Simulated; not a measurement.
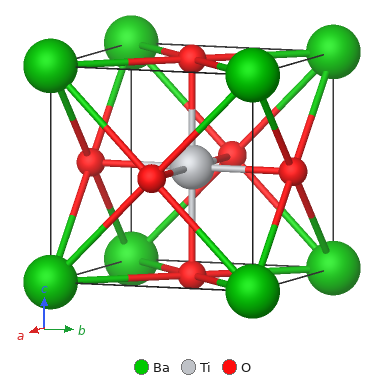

System: BaTiO₃, space group Pm-3m (No. 221). The picture shows the cell.

Structure:
```yaml
crystal:
  lattice:
    - [4.01923, 0.00000, 0.00000]
    - [0.00000, 4.01923, 0.00000]
    - [0.00000, 0.00000, 4.01928]
  atoms:
    - { symbol: Ba, position: [0.00000, 0.00000, 0.00000] }
    - { symbol: Ti, position: [0.50000, 0.50000, 0.50000] }
    - { symbol: O, position: [0.50000, 0.50000, 0.00000] }
    - { symbol: O, position: [0.50000, 0.00000, 0.50000] }
    - { symbol: O, position: [0.00000, 0.50000, 0.50000] }
```

Computed with an electronic-structure code: biaxial strain in the xy plane and strain along z of a crystal, fractional coordinates fixed, by plane-wave density functional theory with PAW datasets, free energies less that of the undisturbed cell. Level: PBE, no spin polarisation.

wave cutoff 420 eV; k mesh 8×8×8; occupations Gaussian; smearing width 0.05 eV; k shift (0, 0, 0) (mesh steps); start relaxed.

What does the calculation give for the map of the energy change over strain zz and strain xx = yy? The grid: strain zz −0.08, −0.04, 0, 0.04, 0.08 ; strain xx = yy −0.08, −0.04, 0, 0.04, 0.08.

At the origin the energy is lower than all eight neighbouring grid points, so a minimum lies at or close to the given structure. The energy change is least, 0 meV/atom, at strain zz of 0 and strain xx = yy of 0, and largest, 509 meV/atom, at strain zz of −0.08 and strain xx = yy of −0.08. Near the origin the softest direction lies along strain zz, turned by about 20° so that strain xx = yy takes the opposite sign; the curvature across the valley is 4.1 times that along it.

Energy change (meV/atom); rows strain xx = yy, columns strain zz:
|  | −0.08 | −0.04 | 0 | 0.04 | 0.08 |
| --- | --- | --- | --- | --- | --- |
| −0.08 | 509 | 355 | 268 | 227 | 218 |
| −0.04 | 222 | 110 | 58 | 47 | 64 |
| 0 | 98 | 21 | 0 | 16 | 56 |
| 0.04 | 86 | 38 | 44 | 83 | 143 |
| 0.08 | 150 | 127 | 154 | 212 | 290 |

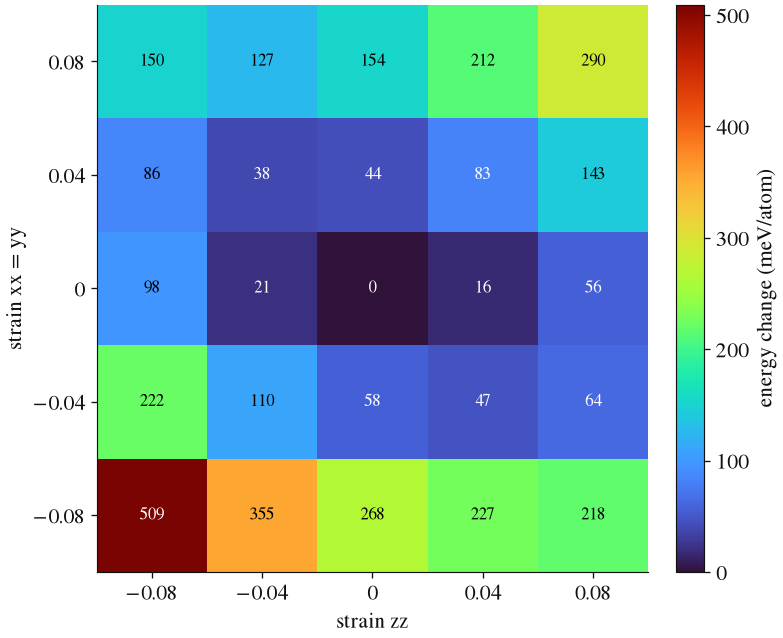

Timing: 25 of the runs behind this (PBE single point; inputs of 5 atoms) needed 3.2 to 13 s of wall time each (median 3.8 s), on 1 to 2 threads of AMD EPYC 7R43 (Zen 3) or Intel Xeon Platinum 8259CL (Skylake/Cascade Lake). Launch command of the longest: `dft run input.yaml --threads 1 --pin off --max-ram 2560MiB --backend cpu --events-out ev --progress --plain --runs-dir out`. The hosts were shared, and the program was a development build.
